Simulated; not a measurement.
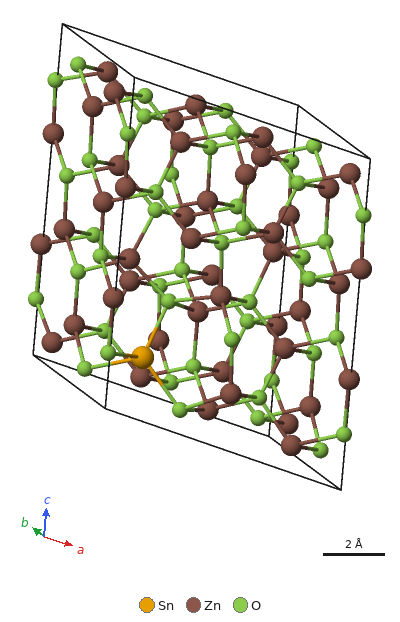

Fig. 1: The structure as given in the input (ball-and-stick view of the cell of the calculation, seen slightly off an axis). An atom can appear more than once, as a periodic image. Near neighbours in the periodic cell (some may lie outside the picture): Sn has 4 O at 2.14 to 2.17 Å; Zn has 4 O at 1.91 to 2.04 Å; O has 4 Zn at 1.91 to 2.02 Å; O has 1 Sn at 2.14 to 2.17 Å and 3 Zn at 1.92 to 2.04 Å.

Run report: Zn$_{31}$SnO$_{32}$, single-point calculation (part 1 of 3)

System: Zn$_{31}$SnO$_{32}$ (defect cell, 64 atoms in the cell).
Method: DFT PBE, scalar-relativistic, plane waves, PAW, spin-polarised.

The structure derives from a Materials Project entry.

**What the program printed**
```
Engine: dft, aarch64-unknown-linux-gnu
Pseudopotentials: kind: paw
Pseudopotential: Sn, paw, valence charge 14, recommended cutoff 420 eV (normal), Sn.paw
Pseudopotential: Zn, paw, valence charge 12, recommended cutoff 420 eV (normal), Zn.paw
Pseudopotential: O, paw, valence charge 6, recommended cutoff 420 eV (normal), O.paw
Functional definition: PBE
  parameter kappa = 0.804
  parameter beta = 0.06672455060314922
  exchange = pbe_x(kappa = kappa, mu = beta*pi^2/3)
  correlation = pbe_c(beta = beta)
Crystal: 64 atoms, lattice volume = 793.671 Å³
Basis set: ecut = 420 eV, 15551 PW (Γ), exchange–correlation on 120×120×180 points (8 copies of the dense FFT grid, shifted against one another)
Bands: 354, of which v1, the nominal top of the filled ones, is band 289 counted from 1 (288 counted from 0)
Symmetry: 1 space group operations
Space group: P1 (ITA 1), of the structure as read, at distance tolerance 9.3e-5 Å
Magnetic group: BNS 1.1 (UNI 1), of the structure as read, at distance tolerance 9.3e-5 Å
k-points: 8
Non-local potential: Sn, projectors of the file, l = 0: 2, l = 1: 2, l = 2: 2, l = 3: 2
Non-local potential: Zn, projectors of the file, l = 0: 2, l = 1: 2, l = 2: 3, l = 3: 1
Non-local potential: O, projectors of the file, l = 0: 2, l = 1: 2, l = 2: 1
PAW form: soft (Blöchl's): semilocal exchange-correlation on the pseudo side does not see the compensation charge
PAW one-centre angular grid: Sn, 590 points (default); XC on 64 Gauss nodes
PAW one-centre angular grid: Zn, 590 points (default); XC on 64 Gauss nodes
PAW one-centre angular grid: O, 110 points (default); XC on 64 Gauss nodes
Initial density: superposition of atomic densities (chi_scale 0.1, normalization cell, long waves kept (reshape's long-wave potential 0.07 eV rms))
Starting moments: Σ|m| = 1 μB on 5 of 64 sites
Initial wavefunctions: pseudopotential atomic-orbital guess
Functional: x = pbe(κ = 0.804, μ = 0.2195149727645171), c = pbe(β = 0.06672455060314922)
SCF iter   1: F=—  HF=-127095.289341 eV  |F-HF|=—  |Δ(HF+E_count)|=         —  Δρ=4.88e-2 (↑4.88e-2 ↓4.86e-2)  dr2=4.21e1  dr2_m=9.17e-2  M=0.235 μB ∫|m|=0.360 μB  β_m=0.30  ethr=3.10e-3  ⟨swp⟩=5.9  Hψ=23856  notcnv=0  defer=5
preconditioner: auto → Resta (q_TF=auto, 2.588 Å⁻¹)  ε∞=6.1  [insulator: Δε(μ)=0.082 eV  Ē_g=14.072 eV  σ=0.050 eV  W_gap=0.75  n_scr=238 (ndim 8)  ℏωp=31.7 eV  f_vac=0.003  D(μ)=2.26/eV (n_scr^D=2)  ε∞_Penn≈6.1]
spin=Collinear: Resta preconditioning applied to the charge; magnetization (m = ρ↑ − ρ↓) channel mixes plain (no charge-response kernel on spin).
SCF iter   2: F=—  HF=-127084.929284 eV  |F-HF|=—  |Δ(HF+E_count)|=    1.04e1  Δρ=2.62e-2 (↑2.60e-2 ↓2.62e-2)  dr2=1.36e1  dr2_m=7.07e-2  M=0.021 μB ∫|m|=0.213 μB  β_m=0.30  ethr=3.10e-3  ⟨swp⟩=2.0  Hψ=10631  notcnv=0  defer=953
SCF iter   3: F=—  HF=-127081.061777 eV  |F-HF|=—  |Δ(HF+E_count)|=    3.87e0  Δρ=7.49e-3 (↑7.34e-3 ↓7.49e-3)  dr2=1.51e0  dr2_m=4.11e-2  M=0.001 μB ∫|m|=0.168 μB  β_m=0.30  ethr=2.35e-3  ⟨swp⟩=2.2  Hψ=8873  notcnv=0  defer=951
SCF iter   4: F=—  HF=-127080.323857 eV  |F-HF|=—  |Δ(HF+E_count)|=   7.38e-1  Δρ=3.76e-3 (↑3.76e-3 ↓3.57e-3)  dr2=2.58e-1  dr2_m=2.33e-2  M=0.000 μB ∫|m|=0.132 μB  β_m=0.30  ethr=2.61e-4  ⟨swp⟩=2.1  Hψ=10639  notcnv=0  defer=948
SCF iter   5: F=—  HF=-127080.619566 eV  |F-HF|=—  |Δ(HF+E_count)|=   2.96e-1  Δρ=3.72e-3 (↑3.72e-3 ↓3.68e-3)  dr2=1.56e-1  dr2_m=1.33e-2  M=0.000 μB ∫|m|=0.105 μB  β_m=0.30  ethr=4.47e-5  ⟨swp⟩=2.0  Hψ=8840  notcnv=0  defer=948
SCF iter   6: F=—  HF=-127080.620699 eV  |F-HF|=—  |Δ(HF+E_count)|=   1.13e-3  Δρ=1.71e-3 (↑1.58e-3 ↓1.71e-3)  dr2=2.72e-2  dr2_m=7.68e-3  M=0.000 μB ∫|m|=0.084 μB  β_m=0.30  ethr=2.70e-5  ⟨swp⟩=1.9  Hψ=6493  notcnv=0  defer=948
SCF iter   7: F=—  HF=-127080.593288 eV  |F-HF|=—  |Δ(HF+E_count)|=   2.74e-2  Δρ=8.84e-4 (↑8.84e-4 ↓8.78e-4)  dr2=1.46e-3  dr2_m=4.49e-3  M=0.000 μB ∫|m|=0.067 μB  β_m=0.30  ethr=4.71e-6  ⟨swp⟩=2.0  Hψ=8748  notcnv=0  defer=948
Mixer restart at iter 7: flushing history
spin-set hold released at iteration 7 (site moments contracting): the magnetisation degrees of freedom join the quasi-Newton model from the next iteration; the mixer history was flushed
SCF iter   8: F=—  HF=-127080.598964 eV  |F-HF|=—  |Δ(HF+E_count)|=   5.68e-3  Δρ=7.06e-4 (↑7.05e-4 ↓7.06e-4)  dr2=1.28e-3  dr2_m=2.64e-3  M=0.000 μB ∫|m|=0.053 μB  β_m=0.65  ethr=2.53e-7  ⟨swp⟩=2.0  Hψ=8860  notcnv=0  defer=948
SCF iter   9: F=—  HF=-127080.607036 eV  |F-HF|=—  |Δ(HF+E_count)|=   8.07e-3  Δρ=1.43e-4 (↑1.43e-4 ↓1.30e-4)  dr2=2.15e-4  dr2_m=4.00e-5  M=0.000 μB ∫|m|=0.010 μB  β_m=0.57  ethr=2.22e-7  ⟨swp⟩=2.0  Hψ=9340  notcnv=0  defer=948
SCF iter  10: F=—  HF=-127080.606614 eV  |F-HF|=—  |Δ(HF+E_count)|=   4.22e-4  Δρ=6.80e-5 (↑6.35e-5 ↓6.80e-5)  dr2=1.28e-4  dr2_m=6.76e-6  M=0.000 μB ∫|m|=0.004 μB  β_m=0.66  ethr=3.72e-8  ⟨swp⟩=2.1  Hψ=9248  notcnv=0  defer=948
SCF iter  11: F=—  HF=-127080.606673 eV  |F-HF|=—  |Δ(HF+E_count)|=   5.92e-5  Δρ=2.97e-5 (↑2.58e-5 ↓2.97e-5)  dr2=1.95e-5  dr2_m=2.45e-6  M=0.000 μB ∫|m|=0.003 μB  β_m=0.83  ethr=2.22e-8  ⟨swp⟩=2.0  Hψ=8742  notcnv=0  defer=948
SCF iter  12: F=—  HF=-127080.607020 eV  |F-HF|=—  |Δ(HF+E_count)|=   3.46e-4  Δρ=2.21e-5 (↑2.21e-5 ↓1.78e-5)  dr2=7.71e-6  dr2_m=3.86e-7  M=0.000 μB ∫|m|=0.001 μB  β_m=0.81  ethr=3.38e-9  ⟨swp⟩=2.0  Hψ=9251  notcnv=0  defer=948
SCF iter  13: F=—  HF=-127080.607023 eV  |F-HF|=—  |Δ(HF+E_count)|=   3.18e-6  Δρ=3.58e-6 (↑3.58e-6 ↓3.33e-6)  dr2=5.42e-7  dr2_m=8.61e-10  M=-0.000 μB ∫|m|=0.000 μB  β_m=0.84  ethr=1.33e-9  ⟨swp⟩=2.0  Hψ=9216  notcnv=0  defer=948
SCF iter  14: F=—  HF=-127080.607023 eV  |F-HF|=—  |Δ(HF+E_count)|=   4.51e-7  Δρ=3.13e-6 (↑2.32e-6 ↓3.13e-6)  dr2=1.99e-7  dr2_m=7.10e-9  M=-0.000 μB ∫|m|=0.000 μB  β_m=0.79  ethr=9.37e-11  ⟨swp⟩=2.0  Hψ=9340  notcnv=0  defer=948
SCF iter  15: F=—  HF=-127080.607023 eV  |F-HF|=—  |Δ(HF+E_count)|=   1.09e-8  Δρ=1.66e-6 (↑1.66e-6 ↓1.13e-6)  dr2=4.59e-8  dr2_m=5.14e-9  M=-0.000 μB ∫|m|=0.000 μB  β_m=0.84  ethr=1.73e-11  ⟨swp⟩=11.3  Hψ=30552  notcnv=0
SCF iter  16: F=—  HF=-127080.607023 eV  |F-HF|=—  |Δ(HF+E_count)|=   1.37e-8  Δρ=6.65e-7 (↑6.65e-7 ↓4.59e-7)  dr2=8.83e-9  dr2_m=8.05e-10  M=-0.000 μB ∫|m|=0.000 μB  β_m=0.76  ethr=7.94e-12  ⟨swp⟩=3.0  Hψ=14976  notcnv=0
SCF iter  17: F=-127080.607023 eV  HF=-127080.607023 eV  |F-HF|=1.37e-9  |Δ(HF+E_count)|=   1.86e-9  Δρ=3.01e-7 (↑2.58e-7 ↓3.01e-7)  dr2=1.64e-9  dr2_m=1.56e-10  M=-0.000 μB ∫|m|=0.000 μB  ethr=1.53e-12  ⟨swp⟩=3.0  Hψ=14494  notcnv=0
SCF 1 converged in 17 iterations: F = -127080.607023 eV  dr2 = 1.64e-9
  greatest PAW one-centre occupation: 0.993 electrons in one spin orbital (limit 2), on the Sn atom at site 0 (counted from 0), in its partial waves of l = 2
```

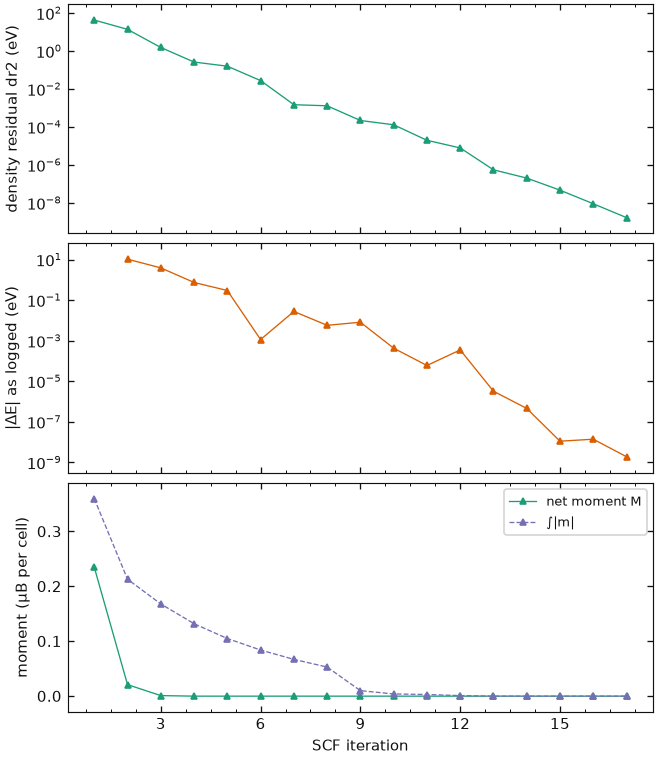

Fig. 2: Convergence of the self-consistent field: density residual dr2, size of the energy change and magnetic moment against the SCF iteration. The residual falls at every step. The net moment goes from 0.2 to 0.0 μB per cell, and ∫|m| falls to zero.

```
WARN: the starting moments were not kept: the SCF closed with an absolute magnetisation of 1.8e-5 μB, where they sum to 1 μB in size (5 sites). That is at most 0.1 of that sum. Measured as dr2_m measures the in/out step, that magnetisation stands 3.6e-11 eV from none, at or under the dr2_threshold of 1.0e-7 eV: it is no larger than a step whose dr2_m would equal this threshold. The system may hold no moment; this SCF shows only that its start led to no more than that. To try another start: raise the starting moments (crystal.atoms[].spin, magnetization.per_species, magnetization.initial_magnetization, or on a non-collinear deck that types none of these the spinor_matrix: blocks that start its atoms; where the total moment is fixed, keep their sum and leave initial_magnetization as it is; typed ones take the place of any that the run laid by itself, positive ones on a crystal's lanthanoids without a Hubbard term where scf.initial_density.shell_occupations: [] is typed) or, if the notice of its spin-set hold's release reads "site moments contracting" or "site moments show no strong build", lengthen the hold (scf.mixing.spin_hold: { on: { confirm: 4 } }). Each may lead to a state that holds a moment. A second SCF, from the converged charge density, with the starting moments and any scf.initial_density.shell_occupations laid on it anew, would have followed, and was not run: the deck does not ask for one (magnetization.retry_lost_moments is false, the default). To let it run, set magnetization.retry_lost_moments: true and run the deck again, where that key's refused combinations let it; where memory then withholds it, that run's warning says so.
SCF converged after 17 iterations
Magnetization: -0.0000 μB (289.0000 up, 289.0000 down)
Absolute magnetization: 0.0000 μB (∫|ρ↑−ρ↓|, with the PAW one-centre terms)
Spin contamination: 0.0000 ħ² per cell (⟨S²⟩ above its minimum at these occupations)
Per-site moments (μB) at R_I (Å): [(7.551131312808764e-10, 0.8825101857601825), (-1.0215338352764691e-8, 0.7919378521350741), (-1.6353001397243674e-9, 0.7980752370404278), (-2.1305092826499203e-9, 0.7911139676184717), (-1.0163963250043376e-8, 0.7923888932971013), (-8.994403188171059e-10, 0.797433275413133), (-9.579251157126352e-10, 0.797759189530261), (-1.8414881459485796e-9, 0.7981244281610622), (-3.5236104619754243e-9, 0.7943880170914225), (-1.614362687310183e-9, 0.7954052482985786), (-2.1236550622501844e-9, 0.8004881761716912), (-1.1805037881899974e-9, 0.7960069112941469), (-5.439185514513064e-9, 0.7885775177661929), (-5.518314273450638e-10, 0.800721038929184), (-4.993411341700349e-10, 0.7999554635819605), (-2.2562461155441067e-9, 0.8010758993014043), (-2.933533684170486e-9, 0.7978697946077299), (-2.906016357851975e-9, 0.7962972390045313), (-8.472272722451295e-9, 0.7964574621840712), (-1.5779842595273164e-9, 0.7984385091774221), (-1.5259628214720871e-9, 0.7979871033295104), (-7.501358482830221e-10, 0.7972451000708579), (-8.826024947980976e-10, 0.7973258521123023), (-8.102595167712378e-9, 0.7974440942323846), (-3.100364777289697e-9, 0.7970534248568768), (-2.389933519350396e-9, 0.7975561932005691), (-8.012328608167783e-9, 0.7964653076576528), (-1.565597285005876e-9, 0.7988061747587776), (-1.5090043503070087e-9, 0.7983748493673617), (-8.270082669255841e-9, 0.7971649882894406), (-9.935127704292742e-10, 0.7972342031475744), (-6.643577030228804e-10, 0.7969354338314925), (1.0073309627869587e-7, 0.7996113055090782), (5.067671165259015e-8, 0.7962972390045313), (8.971384907422298e-8, 0.7964574621840712), (3.9585010503366915e-8, 0.7979871033295104), (8.137379858006048e-8, 0.7978697946077299), (3.6179732570031016e-8, 0.7972451000708579), (6.423680460902108e-8, 0.7974440942323846), (-1.7444077204024154e-6, 0.8088336828094038), (1.073852627097848e-7, 0.8002846760278157), (6.458095318533048e-8, 0.7975561932005691), (-1.7281169145266027e-6, 0.8092300130860107), (3.4558904563975376e-8, 0.7983748493673617), (6.902061975457234e-8, 0.7970534248568768), (7.82410846877008e-8, 0.7971649882894406), (3.3858974712369046e-8, 0.7969354338314925), (7.549238484708803e-8, 0.7964653076576528), (1.4590746587957765e-7, 0.7918049431679871), (7.152973429761078e-8, 0.7949032732830086), (9.147520690311171e-8, 0.8015779647082476), (3.225822954611219e-8, 0.7954052482985786), (9.54638595121122e-8, 0.7885775177661929), (5.429645942979997e-8, 0.8004881761716912), (2.469121912469589e-8, 0.7999554635819605), (5.419936289555113e-8, 0.8010758993014043), (-2.0044903121997664e-6, 0.7941282675046342), (-2.043357601050972e-6, 0.7929341252898979), (9.981695556394373e-8, 0.7980752370404278), (5.019584508949042e-8, 0.7911139676184717), (5.745919976524931e-8, 0.7918237509028535), (6.618642157083062e-8, 0.7997270687430365), (3.0791928773466527e-8, 0.797433275413133), (5.367778235612979e-8, 0.797759189530261)]
Free energy (F): -127080.607023 eV
Harris-Foulkes:  -127080.607023 eV  (|F-HF|=1.37e-9)
Internal energy: -127080.607023 eV  (E = F + TS)
E sigma→0 (E₀):  -127080.607023 eV
Entropy (-TS):   -0.000000 eV (-0.000 meV/atom)
Fermi energy:    8.657546 eV
--- Per-component energies (eV) ---
  E_band       = 736.992309
  E_kinetic    = 9859.285690
  E_local      = -65516.110437  (includes V_loc(G=0)·N_el)
  E_nonlocal   = 20712.070244
  E_hartree    = 27192.588661
  E_xc         = -6971.469143
  E_vxc        = -4690.398984  (∫ρ·V_xc dr)
  E_paw        = -65987.822665  (= ΣΔE_a)
  E_vpaw       = -14013.095839  (= ΣTr[D̂ρ^β])
  E_aug_tail   = 0.066595  (compensation charges beyond the density's cutoff)
  E_ewald      = -46369.215967
  E_smearing   = -0.000000  (= −TS)
  E_closure    = -0.000000  (closes the sum)
  Σ components = -127080.607023   (vs F -127080.607023, Δ=0.00e0)
```

The run behind this (64 atoms in its input) took 3.5 min of wall time on 8 threads of Arm Neoverse V2, with a peak memory of 10 GiB. Launch command: `dft run input.yaml --threads 8 --pin off --max-ram 16384MiB --backend cpu --events-out ev --progress --plain --runs-dir out`. The host was shared with other jobs. The program was a development build.
